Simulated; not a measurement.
## Run report: Mo, geometry relaxation

Mo (Im-3m, 1 atom in the cell), computed with DFT, PBEsol, plane waves, PAW, no spin polarisation.

The structure derives from an entry of the Crystallography Open Database. Some settings of this run were made unusual or wrong on purpose. Figures and captions count atoms from 1; the log counts them from 0 in places.

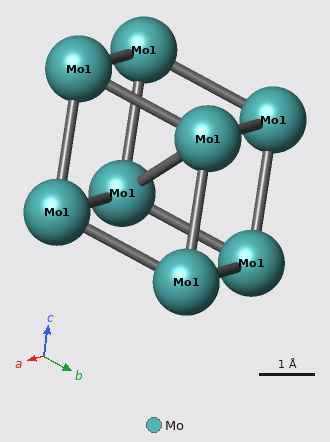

The structure as given in the input (ball-and-stick view of the cell of the calculation, seen slightly off an axis; atoms are numbered from 1 in the order of the input). An atom can appear more than once, as a periodic image.

## The input
```yaml
crystal:
  lattice:
    - [-1.571, 1.571, 1.571]
    - [1.571, -1.571, 1.571]
    - [1.571, 1.571, -1.571]
  atoms:
    - { symbol: Mo, position: [0.0, 0.0, 0.0] }
basis:
  ecutwfc: 420
kpoints:
  mp_grid: { grid: [18, 18, 18] }
hamiltonian:
  xc: pbesol
scf:
  occupations: { method: fixed }
  max_iter: 60
output:
  forces: true
  eigenvalues: true
  stress: true
relax:
  adjacent_minimum: "off"
  f_tol: 0.005
  max_steps: 80
  cell: { stress_tol: 0.05 }
```

Launched with:
```bash
dft run input.yaml --threads 2 --pin off --max-ram 5120MiB --backend cpu --events-out ev --progress --plain --runs-dir out
```

## What the program printed
```
The last accepted step is kept in [file] (removed where the run ends without a failure and the disk answers)
Engine: dft, x86_64-unknown-linux-gnu
Pseudopotentials: kind: paw
Pseudopotential: Mo, paw, valence charge 14, recommended cutoff 420 eV (normal), Mo.paw
Functional definition: PBEsol
  exchange = pbesol_x
  correlation = pbesol_c
Crystal: 1 atoms, lattice volume = 15.509 Å³
Basis set: ecut = 420 eV, 321 PW (Γ), exchange–correlation on 40×40×40 points (8 copies of the dense FFT grid, shifted against one another)
Bands: 11, of which v1, the nominal top of the filled ones, is band 7 counted from 1 (6 counted from 0)
Symmetry: 48 space group operations
Space group: Im-3m (ITA 229), of the structure as read, at distance tolerance 2.5e-5 Å
k-points: 195 of 5832
Non-local potential: Mo, projectors of the file, l = 0: 3, l = 1: 2, l = 2: 2, l = 3: 1
PAW form: soft (Blöchl's): semilocal exchange-correlation on the pseudo side does not see the compensation charge
PAW frozen core: Mo, regenerated for the run's functional, and the local potential with it (the file was generated under x = pbe(κ = 0.804, μ = 0.2195149727645171), c = pbe(β = 0.06672455060314922))
PAW one-centre angular grid: Mo, 590 points (default); XC on 64 Gauss nodes
Initial density: superposition of atomic densities (neutral atoms: chi_scale 0, normalization atom), corrected by the library's trained network
Initial wavefunctions: pseudopotential atomic-orbital guess
Functional: x = pbesol(κ = 0.804, μ = 0.12345679012345678), c = pbesol(β = 0.046)
SCF iter   1: F=—  HF=-4897.201534 eV  |F-HF|=—  |Δ(HF+E_count)|=         —  Δρ=1.00e-2  dr2=1.33e-2  ethr=1.77e-3  ⟨swp⟩=4.0  Hψ=11396  notcnv=0  defer=364
preconditioner: auto → none  [insulator: Δε(μ)=0.000 eV  Ē_g=10.969 eV  n_scr=0 (ndim 8)  ℏωp=23.1 eV  f_vac=0.000  ε∞_Penn≈5.4]
SCF iter   2: F=—  HF=-4897.196609 eV  |F-HF|=—  |Δ(HF+E_count)|=   4.93e-3  Δρ=3.67e-3  dr2=7.96e-4  ethr=9.51e-5  ⟨swp⟩=2.8  Hψ=4777  notcnv=0  defer=387
SCF iter   3: F=—  HF=-4897.196373 eV  |F-HF|=—  |Δ(HF+E_count)|=   2.36e-4  Δρ=1.26e-3  dr2=9.81e-5  ethr=5.69e-6  ⟨swp⟩=1.4  Hψ=2283  notcnv=0  defer=385
SCF iter   4: F=—  HF=-4897.196343 eV  |F-HF|=—  |Δ(HF+E_count)|=   3.02e-5  Δρ=5.37e-5  dr2=1.09e-7  ethr=7.01e-7  ⟨swp⟩=1.8  Hψ=3136  notcnv=0  defer=30
iter 5 did not close the SCF: its close was put off for the readings that it lacked (scf_convergence_deferred on its scf_iter line)
SCF iter   5: F=-4897.196343 eV  HF=-4897.196343 eV  |F-HF|=8.51e-10  |Δ(HF+E_count)|=   4.53e-8  Δρ=8.52e-6  dr2=3.84e-9  ethr=7.82e-10  ⟨swp⟩=2.5  Hψ=3275  notcnv=0  defer=30
SCF iter   6: F=-4897.196343 eV  HF=-4897.196343 eV  |F-HF|=2.09e-11  |Δ(HF+E_count)|=   5.78e-9  Δρ=9.96e-7  dr2=3.01e-11  ethr=2.74e-11  ⟨swp⟩=3.6  Hψ=9918  notcnv=0
SCF 1 converged in 6 iterations: F = -4897.196343 eV  dr2 = 3.01e-11
  greatest PAW one-centre occupation: 0.999 electrons in one spin orbital (limit 2), on the Mo atom at site 0 (counted from 0), in its partial waves of l = 0
relax step   1: F+E_penalty+E_count = -4897.19634277 eV  Δ(F+E_penalty+E_count) = +0.000e0 eV  max|allowed force component| = 0.000e0 eV/Å  Δτ_max = 0.0000 Å  P = +2.540 GPa  Ω = 15.509 Å³  (6 SCF iters, dr2 threshold 1.00e-7 eV, accepted)
Crystal: 1 atoms, lattice volume = 15.937 Å³
Initial density: handed on by an earlier stage of this run
Initial wavefunctions: those handed on with the density
iter 1 solved again at ethr=1.62e-6 eV; its pass at ethr=3.10e-3 eV (dr2=2.27e-4 eV) is discarded
SCF iter   1: F=—  HF=-4897.192827 eV  |F-HF|=—  |Δ(HF+E_count)|=         —  Δρ=1.87e-3  dr2=2.34e-4  ethr=1.62e-6  ⟨swp⟩=1.8  Hψ=13920  notcnv=0  defer=339
preconditioner: auto → none  [insulator: Δε(μ)=0.000 eV  Ē_g=10.686 eV  n_scr=0 (ndim 8)  ℏωp=22.8 eV  f_vac=0.000  ε∞_Penn≈5.5]
SCF iter   2: F=—  HF=-4897.192855 eV  |F-HF|=—  |Δ(HF+E_count)|=   2.78e-5  Δρ=9.12e-4  dr2=4.65e-5  ethr=1.62e-6  ⟨swp⟩=1.0  Hψ=2145  notcnv=0  defer=228
SCF iter   3: F=—  HF=-4897.192872 eV  |F-HF|=—  |Δ(HF+E_count)|=   1.71e-5  Δρ=1.25e-4  dr2=2.24e-6  ethr=3.32e-7  ⟨swp⟩=2.0  Hψ=2742  notcnv=0  defer=5
SCF iter   4: F=-4897.192872 eV  HF=-4897.192872 eV  |F-HF|=1.29e-8  |Δ(HF+E_count)|=   6.71e-7  Δρ=2.72e-5  dr2=2.49e-8  ethr=7.14e-10  ⟨swp⟩=5.0  Hψ=12201  notcnv=0
SCF 2 converged in 4 iterations: F = -4897.192872 eV  dr2 = 2.49e-8
relax step   2: F+E_penalty+E_count = -4897.19287177 eV  Δ(F+E_penalty+E_count) = +3.471e-3 eV  max|allowed force component| = 0.000e0 eV/Å  Δτ_max = 0.0000 Å  P = -4.902 GPa  Ω = 15.937 Å³  energy of the carried Pulay correction = -7.664e-5 eV  (4 SCF iters, dr2 threshold 1.00e-7 eV, rejected (line search))
Crystal: 1 atoms, lattice volume = 15.653 Å³
iter 1 solved again at ethr=8.48e-7 eV; its pass at ethr=3.10e-3 eV (dr2=1.19e-4 eV) is discarded
SCF iter   1: F=—  HF=-4897.197396 eV  |F-HF|=—  |Δ(HF+E_count)|=         —  Δρ=1.22e-3  dr2=1.01e-4  ethr=8.48e-7  ⟨swp⟩=2.1  Hψ=13839  notcnv=0  defer=363
preconditioner: auto → none  [insulator: Δε(μ)=0.000 eV  Ē_g=10.861 eV  n_scr=0 (ndim 8)  ℏωp=23.0 eV  f_vac=0.000  ε∞_Penn≈5.5]
SCF iter   2: F=—  HF=-4897.197405 eV  |F-HF|=—  |Δ(HF+E_count)|=   9.30e-6  Δρ=6.09e-4  dr2=2.00e-5  ethr=7.19e-7  ⟨swp⟩=1.0  Hψ=2145  notcnv=0  defer=19
SCF iter   3: F=—  HF=-4897.197411 eV  |F-HF|=—  |Δ(HF+E_count)|=   6.20e-6  Δρ=1.17e-4  dr2=2.13e-6  ethr=1.43e-7  ⟨swp⟩=2.0  Hψ=3516  notcnv=0  defer=1
SCF iter   4: F=—  HF=-4897.197409 eV  |F-HF|=—  |Δ(HF+E_count)|=   2.08e-6  Δρ=2.12e-5  dr2=2.63e-8  ethr=1.52e-8  ⟨swp⟩=2.9  Hψ=3456  notcnv=0
SCF iter   5: F=—  HF=-4897.197410 eV  |F-HF|=—  |Δ(HF+E_count)|=   8.02e-7  Δρ=6.70e-6  dr2=6.58e-9  ethr=1.88e-10  ⟨swp⟩=2.0  Hψ=3511  notcnv=0
SCF iter   6: F=—  HF=-4897.197410 eV  |F-HF|=—  |Δ(HF+E_count)|=   6.44e-9  Δρ=1.44e-6  dr2=3.04e-10  ethr=4.70e-11  ⟨swp⟩=3.0  Hψ=3569  notcnv=0
SCF iter   7: F=-4897.197410 eV  HF=-4897.197410 eV  |F-HF|=2.73e-12  |Δ(HF+E_count)|=  1.33e-10  Δρ=1.31e-7  dr2=2.55e-12  ethr=1.00e-12  ⟨swp⟩=4.0  Hψ=9744  notcnv=0
SCF 3 converged in 7 iterations: F = -4897.197410 eV  dr2 = 2.55e-12
relax step   3: F+E_penalty+E_count = -4897.19741019 eV  Δ(F+E_penalty+E_count) = -1.067e-3 eV  max|allowed force component| = 0.000e0 eV/Å  Δτ_max = 0.0000 Å  P = -0.075 GPa  Ω = 15.653 Å³  energy of the carried Pulay correction = -2.592e-5 eV  (7 SCF iters, accepted)
Crystal: 1 atoms, lattice volume = 15.648 Å³
iter 1 solved again at ethr=1.90e-10 eV; its pass at ethr=3.10e-3 eV (dr2=2.66e-8 eV) is discarded
SCF iter   1: F=—  HF=-4897.197412 eV  |F-HF|=—  |Δ(HF+E_count)|=         —  Δρ=1.87e-5  dr2=2.24e-8  ethr=1.90e-10  ⟨swp⟩=2.1  Hψ=13431  notcnv=0
preconditioner: auto → none  [insulator: Δε(μ)=0.000 eV  Ē_g=10.865 eV  n_scr=0 (ndim 8)  ℏωp=23.0 eV  f_vac=0.000  ε∞_Penn≈5.5]
SCF iter   2: F=-4897.197412 eV  HF=-4897.197412 eV  |F-HF|=1.44e-9  |Δ(HF+E_count)|=   1.17e-7  Δρ=9.27e-6  dr2=4.66e-9  ethr=1.01e-10  ⟨swp⟩=3.7  Hψ=9560  notcnv=0
SCF 4 converged in 2 iterations: F = -4897.197412 eV  dr2 = 4.66e-9
relax step   4: F+E_penalty+E_count = -4897.19741196 eV  Δ(F+E_penalty+E_count) = -1.774e-6 eV  max|allowed force component| = 0.000e0 eV/Å  Δτ_max = 0.0000 Å  P = +0.001 GPa  Ω = 15.648 Å³  energy of the carried Pulay correction = -2.515e-5 eV  (2 SCF iters, dr2 threshold 1.42e-8 eV, accepted)
Initial wavefunctions: pseudopotential atomic-orbital guess (no wavefunctions were taken with the density)
iter 1 solved again at ethr=2.13e-8 eV; its pass at ethr=3.10e-3 eV (dr2=2.98e-6 eV) is discarded
SCF iter   1: F=—  HF=-4897.197436 eV  |F-HF|=—  |Δ(HF+E_count)|=         —  Δρ=1.98e-5  dr2=9.27e-9  ethr=2.13e-8  ⟨swp⟩=3.2  Hψ=17395  notcnv=0  defer=380
SCF iter   2: F=—  HF=-4897.197437 eV  |F-HF|=—  |Δ(HF+E_count)|=   7.84e-7  Δρ=9.79e-6  dr2=2.25e-9  ethr=6.62e-11  ⟨swp⟩=1.9  Hψ=2893  notcnv=0  defer=222
SCF iter   3: F=—  HF=-4897.197437 eV  |F-HF|=—  |Δ(HF+E_count)|=   1.80e-9  Δρ=6.35e-7  dr2=5.95e-11  ethr=1.61e-11  ⟨swp⟩=1.0  Hψ=2154  notcnv=0  defer=222
SCF iter   4: F=-4897.197437 eV  HF=-4897.197437 eV  |F-HF|=1.82e-12  |Δ(HF+E_count)|=  2.27e-11  Δρ=8.81e-8  dr2=5.02e-13  ethr=1.00e-12  ⟨swp⟩=7.4  Hψ=11115  notcnv=0
WARN: a fill by count may have filled part of one level: at k-index 0 the highest filled band, 19.539235 eV, and the lowest empty band, 19.539235 eV, stand 0.000e0 eV apart, within the solve's uncertainty, 3.162e-6 eV. If they are one level, whatever splits it, however little, can move the result. A smearing (`scf.occupations.method` with a `width`) well over the split that the run's distortions make, where the deck can take one, can fill the level evenly. On an open shell (a free atom, a radical) an even fill, a smearing's or one that the run's symmetry operations hold, can lie tenths of an eV above a state that splits the level, and an energy difference taken against it is then off by as much. To look for that state on an open shell, re-run with `crystal.symmetry.detect: false`, without `crystal.symmetry.time_reversal: true` (on a non-collinear deck from a starting moment too), where the deck allows it, and compare the energies; that run can end on one of several states, or fail to converge. If the gap is true, a tighter SCF threshold (`scf.convergence.dr2_threshold`, or `saddle.dr2_threshold`, `phonons.dr2_threshold` by `fd` or `hamiltonian.hubbard.lr.dr2_threshold` where that key governs the SCF) lowers that uncertainty; where it stays it is the eigensolver's: a larger `scf.n_extra_bands` or, on support functions, `scf.eigensolver.kind: davidson` lowers it. See `scf.occupations.method`, Limitations, in the input reference
SCF 5 converged in 4 iterations: F = -4897.197437 eV  dr2 = 5.02e-13
relax step   5: F+E_penalty+E_count = -4897.19743658 eV  Δ(F+E_penalty+E_count) = -2.462e-5 eV  max|allowed force component| = 0.000e0 eV/Å  Δτ_max = 0.0000 Å  P = +0.000 GPa  Ω = 15.648 Å³  stress off target by 4.03e-5 GPa  SCF on the basis re-selected at this cell (its energy is not comparable with the rows above)  (4 SCF iters)
```

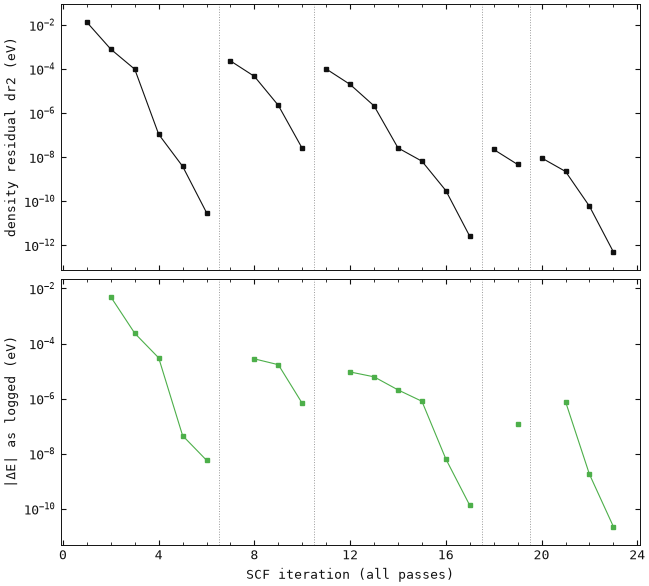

Convergence of the self-consistent field: density residual dr2 and size of the energy change against the SCF iteration. The dotted lines part the SCF passes of the relaxation: geometry steps, rejected trials and re-solves on a re-selected basis. The 5 passes take 2 to 7 iterations each, 23 in all.

```
basis re-selected at this cell: Δ(F+E_penalty+E_count) = -2.462e-5 eV, ΔP = -0.001 GPa vs the last step (what re-selecting the basis moved, of the pressure what is left beyond the Pulay correction that the steps carried, after the strain that the cell walked since its last selection, with what the two solves' SCF thresholds leave and, on support functions, any second-order correction that the steps lacked; it is no measure of the basis error at this ecutwfc). This SCF's stress stands 4.03e-5 GPa from its target on what of the cell is left free (relax.cell.stress_tol is 5.00e-2 GPa) and its largest allowed force component is 0.00e0 eV/Å (relax.f_tol is 5.00e-3 eV/Å): within both
SCF converged after 4 iterations
Free energy (F): -4897.197437 eV
Harris-Foulkes:  -4897.197437 eV  (|F-HF|=1.82e-12)
Internal energy: -4897.197437 eV  (E = F + TS)
E sigma→0 (E₀):  -4897.197437 eV
Fermi energy:    24.888861 eV
--- Per-component energies (eV) ---
  E_band       = -57.055529
  E_kinetic    = 440.615811
  E_local      = -784.542079  (includes V_loc(G=0)·N_el)
  E_nonlocal   = 144.164370
  E_hartree    = 258.022717
  E_xc         = -182.375245
  E_vxc        = -228.425602  (∫ρ·V_xc dr)
  E_paw        = -3143.662999  (= ΣΔE_a)
  E_vpaw       = -144.913486  (= ΣTr[D̂ρ^β])
  E_aug_tail   = 0.000037  (compensation charges beyond the density's cutoff)
  E_ewald      = -1629.629348
  E_core_change = 0.209299  (= ΣΔE_core)
  E_smearing   = -0.000000  (= −TS)
  E_closure    = 0.000000  (closes the sum)
  Σ components = -4897.197437   (vs F -4897.197437, Δ=0.00e0)
--- Forces (eV/Å), atoms counted from 1 ---
  atom   1  Mo    -0.00000000    -0.00000000    -0.00000000
  max |Σ_I F_I| component: 2.36e-32 eV/Å
--- Stress (GPa, compression-positive) ---
        0.000040      -0.000000      -0.000000
       -0.000000       0.000040      -0.000000
       -0.000000       0.000000       0.000040
  P = ⅓ Tr σ = 0.0000 GPa (0.000 kbar)
--- Band table (eV; the first three rows and the last of 195) ---
  k-point 0: bands = ["-40.3217", "-13.6003", "-13.6003", "-13.6003", "13.6746", "19.5392", "19.5392", "19.5392", "22.5489", "22.5489", "35.6104"]
  k-point 1: bands = ["-40.3139", "-13.6456", "-13.6142", "-13.6006", "13.8116", "19.4620", "19.5273", "19.6677", "22.4337", "22.5509", "35.7129"]
  k-point 2: bands = ["-40.2914", "-13.7748", "-13.6543", "-13.6016", "14.2028", "19.2474", "19.4740", "20.0478", "22.1799", "22.5622", "35.9589"]
  k-point 194: bands = ["-39.8716", "-14.5655", "-14.5655", "-14.5655", "15.4735", "15.4735", "24.8889", "24.8889", "24.8889", "29.9337", "29.9337"]
--- Relaxed structure (4 steps of the walk, 3 accepted, 1 SCFs on fresh bases) ---
  F+E_penalty+E_count = -4897.19743658 eV   max|allowed force component| = 0.000e0 eV/Å   (the final SCF, on the basis selected at the relaxed cell)
  cell:  # Å, volume = 15.6483 Å³
    - [-1.5756833947929774, 1.5756833947929774, 1.5756833947929774]
    - [1.5756833947929774, -1.5756833947929774, 1.5756833947929774]
    - [1.5756833947929774, 1.5756833947929774, -1.5756833947929774]
  atoms:
    - { symbol: Mo, position: [0.0, 0.0, 0.0] }
```

## Trajectory as extended XYZ (Å, eV, eV/Å), 5 frames, from step=1 to step=5
```
1
Lattice="-1.5710 1.5710 1.5710 1.5710 -1.5710 1.5710 1.5710 1.5710 -1.5710" Properties=species:S:1:pos:R:3:forces:R:3 step=1 energy=-4897.19634 pressure_GPa=2.54
Mo    0.0000    0.0000    0.0000    0.0000   0.0000   0.0000
1
Lattice="-1.5853 1.5853 1.5853 1.5853 -1.5853 1.5853 1.5853 1.5853 -1.5853" Properties=species:S:1:pos:R:3:forces:R:3 step=2 energy=-4897.19287 pressure_GPa=-4.90 accepted=F
Mo    0.0000    0.0000    0.0000    0.0000   0.0000   0.0000
1
Lattice="-1.5758 1.5758 1.5758 1.5758 -1.5758 1.5758 1.5758 1.5758 -1.5758" Properties=species:S:1:pos:R:3:forces:R:3 step=3 energy=-4897.19741 pressure_GPa=-0.08
Mo    0.0000    0.0000    0.0000    0.0000   0.0000   0.0000
1
Lattice="-1.5757 1.5757 1.5757 1.5757 -1.5757 1.5757 1.5757 1.5757 -1.5757" Properties=species:S:1:pos:R:3:forces:R:3 step=4 energy=-4897.19741 pressure_GPa=0.00
Mo    0.0000    0.0000    0.0000    0.0000   0.0000   0.0000
1
Lattice="-1.5757 1.5757 1.5757 1.5757 -1.5757 1.5757 1.5757 1.5757 -1.5757" Properties=species:S:1:pos:R:3:forces:R:3 step=5 energy=-4897.19744 pressure_GPa=0.00
Mo    0.0000    0.0000    0.0000    0.0000   0.0000   0.0000
```

## Outcome

| quantity | value |
| --- | --- |
| outcome | converged |
| space group (tolerance 0.01 Å) | Im-3m (229) |
| electrons treated | 14 |
| free energy | −4897.1974 eV |
| Fermi energy | 24.889 eV |
| gap on the k-point mesh | none (metallic) |
| pressure | 0.00 GPa |
| final volume | 15.65 Å³ |
| largest force (length of the vector) at the end | under 0.001 eV/Å |
| final cell | a = 2.729 Å, b = 2.729 Å, c = 2.729 Å, α = 109.47°, β = 109.47°, γ = 109.47° |
| hardware | 2 threads of Intel Xeon @ 2.90GHz (Ice Lake), 32 GiB of memory available, shared host |
| wall time | 4.7 s (CPU time 8.8 s) |
| peak memory | 0.36 GiB |

## What went wrong

This input holds a deliberate fault: fixed occupations whatever the gap (`scf.occupations`). Fixed occupations are valid only where a gap stays open. The program still converged; that alone doesn't make its numbers results for the intended system. Notes on the run: filled and empty bands overlap.
